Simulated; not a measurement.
Cd16HSe15 (charge +1): field-gradient calculation (part 1 of 2)

The run: field-gradient calculation of Cd16HSe15 (defect cell, 32 atoms in the cell, total charge +1). Method and program: DFT, PBE, plane waves, PAW, no spin polarisation.

The structure derives from an entry of the Crystallography Open Database.

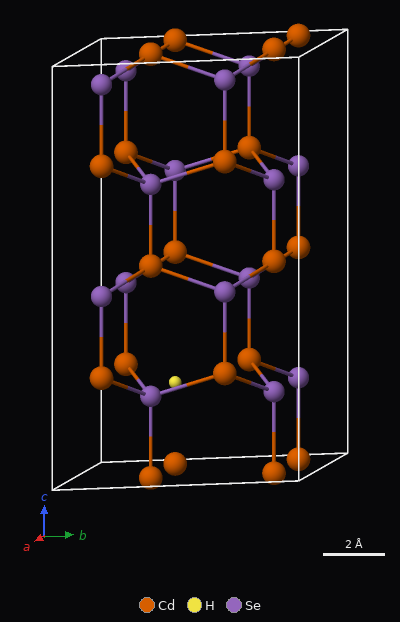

Fig. 1: The input geometry (ball-and-stick view of the cell of the calculation, seen slightly off an axis). An atom can appear more than once, as a periodic image.

### Summary

- outcome: converged
- electrons treated: 560
- free energy: −214147.9719 eV
- Fermi energy: 7.659 eV
- gap on the k-point mesh: 0.92 eV
- pressure: 2.22 GPa
- field gradient V_zz (10²¹ V/m²): Cd 16.25, Cd 2.44, Cd 3.80, Cd 2.37, Cd 3.80, Cd 2.37, Cd 3.80, Cd 2.37 (the first 8 of 32 sites)
- largest force (length of the vector): 0.595 eV/Å
- hardware: 4 threads of Intel Xeon @ 2.60GHz (Ice Lake), 24 GiB of memory available, shared host
- wall time: 52 s (CPU time 3.4 min)
- peak memory: 5.4 GiB

### Notes

Settings noted for this run: basis.ecutrho_ratio = 6. The program warns: the field gradients leave out spin–orbit coupling. The cell is charged and computed with a neutralising background, so its energy and pressure depend on the cell and aren't those of a real crystal.

### Input
```yaml
crystal:
  lattice:
    - [8.6, 0.0, 0.0]
    - [-4.3, 7.4478184726, 0.0]
    - [0.0, 0.0, 14.04]
  atoms:
    - { symbol: Cd, position: [0.1666666666, 0.3333333334, 0.0] }
    - { symbol: Cd, position: [0.1666666666, 0.3333333334, 0.5] }
    - { symbol: Cd, position: [0.1666666666, 0.8333333334, 0.0] }
    - { symbol: Cd, position: [0.1666666666, 0.8333333334, 0.5] }
    - { symbol: Cd, position: [0.6666666666, 0.3333333334, 0.0] }
    - { symbol: Cd, position: [0.6666666666, 0.3333333334, 0.5] }
    - { symbol: Cd, position: [0.6666666666, 0.8333333334, 0.0] }
    - { symbol: Cd, position: [0.6666666666, 0.8333333334, 0.5] }
    - { symbol: Cd, position: [0.3333333334, 0.1666666666, 0.25] }
    - { symbol: Cd, position: [0.3333333334, 0.1666666666, 0.75] }
    - { symbol: Cd, position: [0.3333333334, 0.6666666666, 0.25] }
    - { symbol: Cd, position: [0.3333333334, 0.6666666666, 0.75] }
    - { symbol: Cd, position: [0.8333333334, 0.1666666666, 0.25] }
    - { symbol: Cd, position: [0.8333333334, 0.1666666666, 0.75] }
    - { symbol: Cd, position: [0.8333333334, 0.6666666666, 0.25] }
    - { symbol: Cd, position: [0.8333333334, 0.6666666666, 0.75] }
    - { symbol: H, position: [0.1666666666, 0.3333333334, 0.1925] }
    - { symbol: Se, position: [0.1666666666, 0.3333333334, 0.6925] }
    - { symbol: Se, position: [0.1666666666, 0.8333333334, 0.1925] }
    - { symbol: Se, position: [0.1666666666, 0.8333333334, 0.6925] }
    - { symbol: Se, position: [0.6666666666, 0.3333333334, 0.1925] }
    - { symbol: Se, position: [0.6666666666, 0.3333333334, 0.6925] }
    - { symbol: Se, position: [0.6666666666, 0.8333333334, 0.1925] }
    - { symbol: Se, position: [0.6666666666, 0.8333333334, 0.6925] }
    - { symbol: Se, position: [0.3333333334, 0.1666666666, 0.4425] }
    - { symbol: Se, position: [0.3333333334, 0.1666666666, 0.9425] }
    - { symbol: Se, position: [0.3333333334, 0.6666666666, 0.4425] }
    - { symbol: Se, position: [0.3333333334, 0.6666666666, 0.9425] }
    - { symbol: Se, position: [0.8333333334, 0.1666666666, 0.4425] }
    - { symbol: Se, position: [0.8333333334, 0.1666666666, 0.9425] }
    - { symbol: Se, position: [0.8333333334, 0.6666666666, 0.4425] }
    - { symbol: Se, position: [0.8333333334, 0.6666666666, 0.9425] }
total_charge: 1
kpoints:
  mp_grid: { grid: [3, 3, 2] }
scf:
  occupations: { method: fermi_dirac, width: 0.01 }
hamiltonian:
  xc: pbe
  pseudopotentials: { kind: paw }
output:
  forces: true
  stress: true
  populations: true
  efg:
    quadrupole_moments_barn: { H: 0.00285783 }
    contact_densities: true
basis:
  ecutrho_ratio: 6
```

Run as:
```bash
dft run input.yaml --threads 4 --pin off --max-ram 8192MiB --backend cpu --events-out ev --progress --plain --runs-dir out
```

### The program's output
```
Cd: output.efg is read without spin–orbit coupling, which moves field gradients at and beside such atoms by some per cent and up to a factor of two; PAW files take it under magnetization.noncollinear and magnetization.spin_orbit
Engine: dft, x86_64-unknown-linux-gnu
Pseudopotentials: kind: paw
Pseudopotential: Cd, paw, valence charge 20, recommended cutoff 420 eV (normal), Cd.paw
Pseudopotential: H, paw, valence charge 1, recommended cutoff 420 eV (normal), H.paw
Pseudopotential: Se, paw, valence charge 16, recommended cutoff 420 eV (normal), Se.paw
Functional definition: PBE
  parameter kappa = 0.804
  parameter beta = 0.06672455060314922
  exchange = pbe_x(kappa = kappa, mu = beta*pi^2/3)
  correlation = pbe_c(beta = beta)
Crystal: 32 atoms, lattice volume = 899.279 Å³
Basis set: ecut = 420 eV, 17525 PW (Γ), exchange–correlation on 144×144×240 points (8 copies of the dense FFT grid, shifted against one another)
Bands: 336, of which v1, the nominal top of the filled ones, is band 280 counted from 1 (279 counted from 0)
Symmetry: 6 space group operations
Space group: P3m1 (ITA 156), of the structure as read, at distance tolerance 9.7e-5 Å
k-points: 6 of 18 (time reversal used)
Non-local potential: Cd, projectors of the file, l = 0: 3, l = 1: 2, l = 2: 2, l = 3: 1
Non-local potential: H, projectors of the file, l = 0: 2, l = 1: 1
Non-local potential: Se, projectors of the file, l = 0: 2, l = 1: 2, l = 2: 3, l = 3: 1
PAW form: soft (Blöchl's): semilocal exchange-correlation on the pseudo side does not see the compensation charge
PAW one-centre angular grid: Cd, 590 points (default); XC on 64 Gauss nodes
PAW one-centre angular grid: H, 110 points (default); XC on 64 Gauss nodes
PAW one-centre angular grid: Se, 590 points (default); XC on 64 Gauss nodes
Initial density: superposition of atomic densities (neutral atoms scaled as one to the charged cell's electrons: chi_scale 0, normalization atom), corrected by the library's trained network
Initial wavefunctions: pseudopotential atomic-orbital guess
Functional: x = pbe(κ = 0.804, μ = 0.2195149727645171), c = pbe(β = 0.06672455060314922)
SCF iter   1: F=—  HF=-214148.246121 eV  |F-HF|=—  |Δ(HF+E_count)|=         —  Δρ=8.67e-3  dr2=7.83e-1  ethr=1.77e-3  ⟨swp⟩=6.0  Hψ=7044  notcnv=0  defer=12
preconditioner: auto → Resta (q_TF=auto, 2.521 Å⁻¹)  ε∞=4.1  [insulator: Δε(μ)=1.003 eV  Ē_g=11.887 eV  σ=0.010 eV  W_gap=1.00  n_scr=244 (ndim 8)  ℏωp=20.8 eV  f_vac=0.204  D(μ)=0.00/eV (n_scr^D=0)  ε∞_Penn≈4.1]
SCF iter   2: F=—  HF=-214148.003323 eV  |F-HF|=—  |Δ(HF+E_count)|=   2.43e-1  Δρ=2.35e-3  dr2=8.65e-2  ethr=1.40e-4  ⟨swp⟩=2.0  Hψ=3116  notcnv=0  defer=298
SCF iter   3: F=—  HF=-214147.976378 eV  |F-HF|=—  |Δ(HF+E_count)|=   2.69e-2  Δρ=1.09e-3  dr2=1.60e-2  ethr=1.55e-5  ⟨swp⟩=2.2  Hψ=2508  notcnv=0  defer=298
SCF iter   4: F=—  HF=-214147.971924 eV  |F-HF|=—  |Δ(HF+E_count)|=   4.45e-3  Δρ=2.19e-4  dr2=8.02e-4  ethr=2.86e-6  ⟨swp⟩=2.0  Hψ=2602  notcnv=0  defer=298
SCF iter   5: F=—  HF=-214147.972191 eV  |F-HF|=—  |Δ(HF+E_count)|=   2.67e-4  Δρ=8.40e-5  dr2=1.21e-4  ethr=1.43e-7  ⟨swp⟩=2.0  Hψ=3120  notcnv=0  defer=298
SCF iter   6: F=—  HF=-214147.972323 eV  |F-HF|=—  |Δ(HF+E_count)|=   1.32e-4  Δρ=3.14e-5  dr2=1.70e-5  ethr=2.16e-8  ⟨swp⟩=2.0  Hψ=3014  notcnv=0  defer=298
SCF iter   7: F=—  HF=-214147.971902 eV  |F-HF|=—  |Δ(HF+E_count)|=   4.21e-4  Δρ=1.32e-5  dr2=3.08e-6  ethr=3.03e-9  ⟨swp⟩=2.0  Hψ=3210  notcnv=0  defer=298
SCF iter   8: F=—  HF=-214147.971906 eV  |F-HF|=—  |Δ(HF+E_count)|=   4.10e-6  Δρ=4.84e-6  dr2=3.24e-7  ethr=5.50e-10  ⟨swp⟩=2.0  Hψ=3014  notcnv=0  defer=298
SCF iter   9: F=-214147.971907 eV  HF=-214147.971907 eV  |F-HF|=6.59e-8  |Δ(HF+E_count)|=   1.09e-6  Δρ=1.66e-6  dr2=4.01e-8  ethr=1.79e-11  ⟨swp⟩=9.7  Hψ=9575  notcnv=0
SCF 1 converged in 9 iterations: F = -214147.971907 eV  dr2 = 4.01e-8
  greatest PAW one-centre occupation: 1.000 electrons in one spin orbital (limit 2), on the Cd atom at site 6 (counted from 0), in its partial waves of l = 0
SCF converged after 9 iterations
Free energy (F): -214147.971907 eV
Harris-Foulkes:  -214147.971907 eV  (|F-HF|=6.59e-8)
Internal energy: -214147.971907 eV  (E = F + TS)
E sigma→0 (E₀):  -214147.971907 eV
Fermi energy:    7.658740 eV
--- Per-component energies (eV) ---
  E_band       = -14031.102477
  E_kinetic    = 9862.337594
  E_local      = -101641.284940  (includes V_loc(G=0)·N_el)
  E_nonlocal   = -8399.728953
  E_hartree    = 48263.278490
  E_xc         = -4390.872348
  E_vxc        = -5018.278340  (∫ρ·V_xc dr)
  E_paw        = -94004.426793  (= ΣΔE_a)
  E_vpaw       = -5360.704376  (= ΣTr[D̂ρ^β])
  E_aug_tail   = -0.001152  (compensation charges beyond the density's cutoff)
  E_ewald      = -63837.273805
  E_smearing   = -0.000000  (= −TS)
  E_closure    = -0.000000  (closes the sum)
  E_deformation_potential = 12.738573  (in the stress; not in F)
  Σ components = -214147.971907   (vs F -214147.971907, Δ=0.00e0)
--- Forces (eV/Å), atoms counted from 1 ---
  atom   1  Cd     0.00000000    -0.00000000     0.11261693
  atom   2  Cd     0.00000000    -0.00000000     0.42155204
  atom   3  Cd    -0.05484503    -0.03166479     0.15391861
  atom   4  Cd    -0.09324379    -0.05383433     0.34803900
  atom   5  Cd     0.00000000     0.06332958     0.15391861
  atom   6  Cd     0.00000000     0.10766866     0.34803900
  atom   7  Cd     0.05484503    -0.03166479     0.15391861
  atom   8  Cd     0.09324379    -0.05383433     0.34803900
  atom   9  Cd    -0.25789936     0.14889826     0.37648393
  atom  10  Cd    -0.02676951     0.01545538     0.13130522
  atom  11  Cd     0.00000000    -0.29779653     0.37648393
  atom  12  Cd     0.00000000    -0.03091077     0.13130522
  atom  13  Cd     0.25789936     0.14889826     0.37648393
  atom  14  Cd     0.02676951     0.01545538     0.13130522
  atom  15  Cd     0.00000000     0.00000000     0.46195180
  atom  16  Cd     0.00000000     0.00000000     0.23100542
  atom  17  H      0.00000000    -0.00000000     0.12486168
  atom  18  Se    -0.00000000    -0.00000000    -0.29081859
  atom  19  Se    -0.07574523    -0.04373153    -0.35926523
  atom  20  Se     0.03336817     0.01926512    -0.28808754
  atom  21  Se    -0.00000000     0.08746305    -0.35926523
  atom  22  Se    -0.00000000    -0.03853024    -0.28808754
  atom  23  Se     0.07574523    -0.04373153    -0.35926523
  atom  24  Se    -0.03336817     0.01926512    -0.28808754
  atom  25  Se    -0.14026161     0.08098008    -0.57236015
  atom  26  Se    -0.09682674     0.05590294     0.04508248
  atom  27  Se    -0.00000000    -0.16196015    -0.57236015
  atom  28  Se     0.00000000    -0.11180589     0.04508248
  atom  29  Se     0.14026161     0.08098008    -0.57236015
  atom  30  Se     0.09682674     0.05590294     0.04508248
  atom  31  Se    -0.00000000     0.00000000    -0.36112387
  atom  32  Se    -0.00000000     0.00000000    -0.20544342
  max |Σ_I F_I| component: 4.90e-5 eV/Å
--- Stress (GPa, compression-positive) ---
        2.899013       0.000000       0.000000
        0.000000       2.899013       0.000000
        0.000000       0.000000       0.871187
  P = ⅓ Tr σ = 2.2231 GPa (22.231 kbar)
--- PAW observables at the nuclei: V_zz in 10²¹ V/m², potentials from the cell's mean, atoms counted from 1 ---
  atom   1  Cd V_zz =   +16.247685   η = 0.0000   by run symmetry: allowed
            electrostatic potential = -7703.633983 V   contact ρ = 1035913.825208 e/Å³
  atom   2  Cd V_zz =    +2.443114   η = 0.0000   by run symmetry: allowed
            electrostatic potential = -7703.997967 V   contact ρ = 1035909.084023 e/Å³
  atom   3  Cd V_zz =    +3.801646   η = 0.1061   by run symmetry: allowed
            electrostatic potential = -7703.970242 V   contact ρ = 1035909.529031 e/Å³
  atom   4  Cd V_zz =    +2.369099   η = 0.2531   by run symmetry: allowed
            electrostatic potential = -7703.999802 V   contact ρ = 1035909.138371 e/Å³
  atom   5  Cd V_zz =    +3.801646   η = 0.1061   by run symmetry: allowed
            electrostatic potential = -7703.970242 V   contact ρ = 1035909.529029 e/Å³
  atom   6  Cd V_zz =    +2.369099   η = 0.2531   by run symmetry: allowed
            electrostatic potential = -7703.999802 V   contact ρ = 1035909.138372 e/Å³
  atom   7  Cd V_zz =    +3.801646   η = 0.1061   by run symmetry: allowed
            electrostatic potential = -7703.970242 V   contact ρ = 1035909.529031 e/Å³
  atom   8  Cd V_zz =    +2.369099   η = 0.2531   by run symmetry: allowed
            electrostatic potential = -7703.999802 V   contact ρ = 1035909.138371 e/Å³
  atom   9  Cd V_zz =   +12.664563   η = 0.1839   by run symmetry: allowed
            electrostatic potential = -7703.450889 V   contact ρ = 1035909.872406 e/Å³
  atom  10  Cd V_zz =    +4.233174   η = 0.0128   by run symmetry: allowed
            electrostatic potential = -7704.085558 V   contact ρ = 1035909.554291 e/Å³
  atom  11  Cd V_zz =   +12.664563   η = 0.1839   by run symmetry: allowed
            electrostatic potential = -7703.450889 V   contact ρ = 1035909.872408 e/Å³
  atom  12  Cd V_zz =    +4.233174   η = 0.0128   by run symmetry: allowed
            electrostatic potential = -7704.085558 V   contact ρ = 1035909.554287 e/Å³
  atom  13  Cd V_zz =   +12.664563   η = 0.1839   by run symmetry: allowed
            electrostatic potential = -7703.450889 V   contact ρ = 1035909.872406 e/Å³
  atom  14  Cd V_zz =    +4.233174   η = 0.0128   by run symmetry: allowed
            electrostatic potential = -7704.085558 V   contact ρ = 1035909.554291 e/Å³
  atom  15  Cd V_zz =    +1.934066   η = 0.0000   by run symmetry: allowed
            electrostatic potential = -7703.846405 V   contact ρ = 1035909.008948 e/Å³
  atom  16  Cd V_zz =    +3.293478   η = 0.0000   by run symmetry: allowed
            electrostatic potential = -7704.123387 V   contact ρ = 1035909.284287 e/Å³
  atom  17  H  V_zz =    -0.008447   η = 0.0000   by run symmetry: allowed   C_q = -0.0006 MHz
            electrostatic potential = -41.900982 V   contact ρ = 2.332915 e/Å³
  atom  18  Se V_zz =    -0.467487   η = 0.0000   by run symmetry: allowed
            electrostatic potential = -4709.755465 V   contact ρ = 262876.145892 e/Å³
  atom  19  Se V_zz =    +8.705321   η = 0.5009   by run symmetry: allowed
            electrostatic potential = -4709.307621 V   contact ρ = 262876.888008 e/Å³
  atom  20  Se V_zz =    -0.150227   η = 0.6293   by run symmetry: allowed
            electrostatic potential = -4709.732586 V   contact ρ = 262876.310446 e/Å³
  atom  21  Se V_zz =    +8.705321   η = 0.5009   by run symmetry: allowed
            electrostatic potential = -4709.307621 V   contact ρ = 262876.888008 e/Å³
  atom  22  Se V_zz =    -0.150227   η = 0.6293   by run symmetry: allowed
            electrostatic potential = -4709.732586 V   contact ρ = 262876.310448 e/Å³
  atom  23  Se V_zz =    +8.705321   η = 0.5009   by run symmetry: allowed
            electrostatic potential = -4709.307621 V   contact ρ = 262876.888008 e/Å³
  atom  24  Se V_zz =    -0.150227   η = 0.6293   by run symmetry: allowed
            electrostatic potential = -4709.732586 V   contact ρ = 262876.310446 e/Å³
  atom  25  Se V_zz =    +4.763562   η = 0.0014   by run symmetry: allowed
            electrostatic potential = -4709.505653 V   contact ρ = 262876.767532 e/Å³
  atom  26  Se V_zz =    +4.839188   η = 0.3733   by run symmetry: allowed
            electrostatic potential = -4709.532503 V   contact ρ = 262876.860285 e/Å³
  atom  27  Se V_zz =    +4.763562   η = 0.0014   by run symmetry: allowed
            electrostatic potential = -4709.505653 V   contact ρ = 262876.767531 e/Å³
  atom  28  Se V_zz =    +4.839188   η = 0.3733   by run symmetry: allowed
            electrostatic potential = -4709.532503 V   contact ρ = 262876.860285 e/Å³
  atom  29  Se V_zz =    +4.763562   η = 0.0014   by run symmetry: allowed
            electrostatic potential = -4709.505653 V   contact ρ = 262876.767532 e/Å³
  atom  30  Se V_zz =    +4.839188   η = 0.3733   by run symmetry: allowed
            electrostatic potential = -4709.532503 V   contact ρ = 262876.860285 e/Å³
  atom  31  Se V_zz =    -0.660538   η = 0.0000   by run symmetry: allowed
            electrostatic potential = -4709.676421 V   contact ρ = 262876.168002 e/Å³
  atom  32  Se V_zz =    -1.791038   η = 0.0000   by run symmetry: allowed
            electrostatic potential = -4709.687452 V   contact ρ = 262876.230360 e/Å³
--- Band table (eV; the first three rows and the last of 6) ---
```
